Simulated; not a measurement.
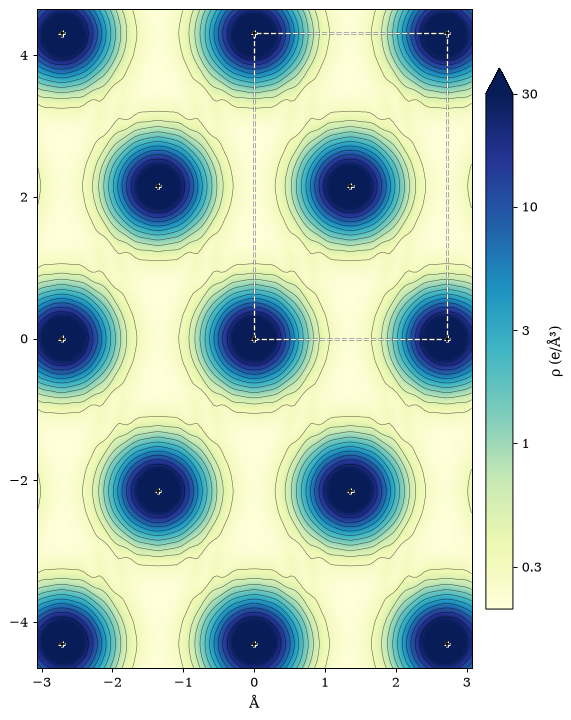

The valence pseudo-density on a plane through atoms (crosses mark nuclei in the plane).

All numbers below come from DFT PBE, scalar-relativistic, plane waves, PAW.

Candidates:
A. HRh12 (slab), a = 5.42 Å, b = 5.42 Å, c = 19.17 Å, α = 90.00°, β = 90.00°, γ = 90.00°. Computed without spin polarisation; PAW files of the earlier set (soft_1).
B. Al, a = 2.85 Å, b = 2.85 Å, c = 9.38 Å, α = 90.00°, β = 90.00°, γ = 120.00°. Space group P6₃/mmc; a cell that goes back to a database of computed crystals (as listed there, or changed since), not necessarily the ambient phase; PAW files of the earlier set (soft_1).
C. Cu, a = 3.04 Å, b = 3.04 Å, c = 2.72 Å, α = 90.00°, β = 90.00°, γ = 90.00°. Space group I4/mmm; a cell that goes back to a database of computed crystals (as listed there, or changed since), not necessarily the ambient phase; computed pressure about −6 GPa in this cell; computed without spin polarisation; PAW files of the earlier set (soft_1).

Which candidate gave the map?

Answer. Candidate C: Cu on the (110) plane of the conventional cell, which holds Cu. Cu–Cu (2.55 Å): the density is about 0.26 e/Å³ at the midpoint. Cu–Cu (2.72 Å): ρ is about 0.22 e/Å³ halfway.

Wall time of the runs: PBE single point, 18 s on one thread of Arm Neoverse V1; PBE relaxation (13 atoms), 54 s on 4 threads of Arm Neoverse V1; PBE cell relaxation (4 atoms), 71 s on one thread of Arm Neoverse N1. This isn't a like-for-like benchmark. The hosts were shared, so the times are rough. The program was a development build.
